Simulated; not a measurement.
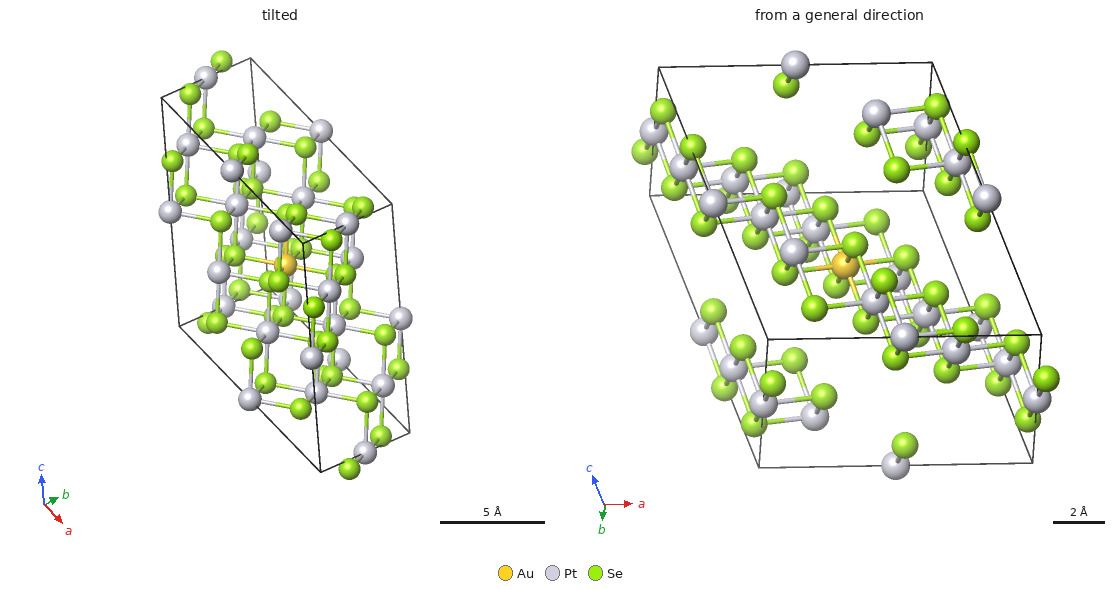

Shown here is a ball-and-stick view of the crystal, taken slightly off an axis and from a general direction. The supercell is outlined; an atom on or near a face, edge or corner is repeated at each equivalent position. The host is PtSe$_{2}$, in a cell of 48 sites, and the cell is neutral.

Question: Name the defect and give its surroundings.

Answer: Gold on a platinum site (a substitutional impurity). It is bonded to six Se in a distorted octahedral arrangement at about 2.5 Å.

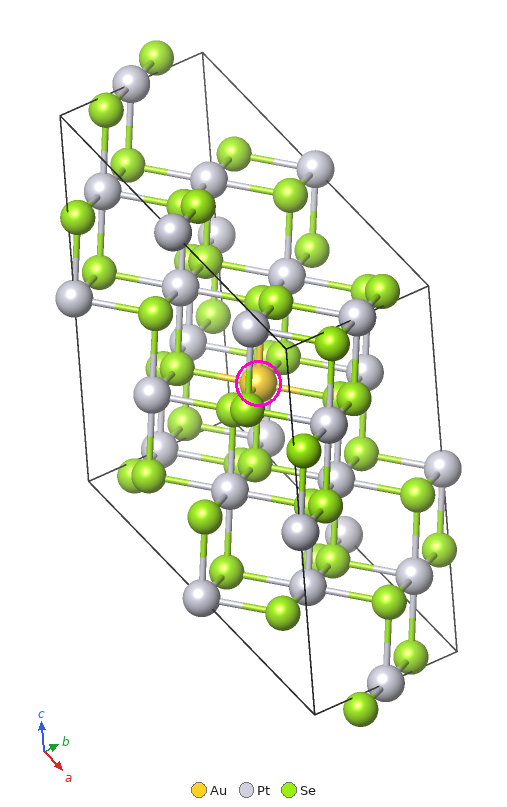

The same cell with a ring at the defect's site.

The initial geometry was a structure listed in the Materials Project, repeated into a supercell with a point defect put in. Earlier steps of the study, as a rule a relaxation of our own, may have changed the cell and positions, so they can lie some per cent off the listed ones. It was set up as input for a calculation with the program.

The PBE relaxation behind this (48 atoms in its input) was stopped at its time limit after 17 min of wall time on 4 threads of Arm Neoverse V2, with a peak memory of 7.2 GiB. The machine was shared with other jobs. The program was a development build.
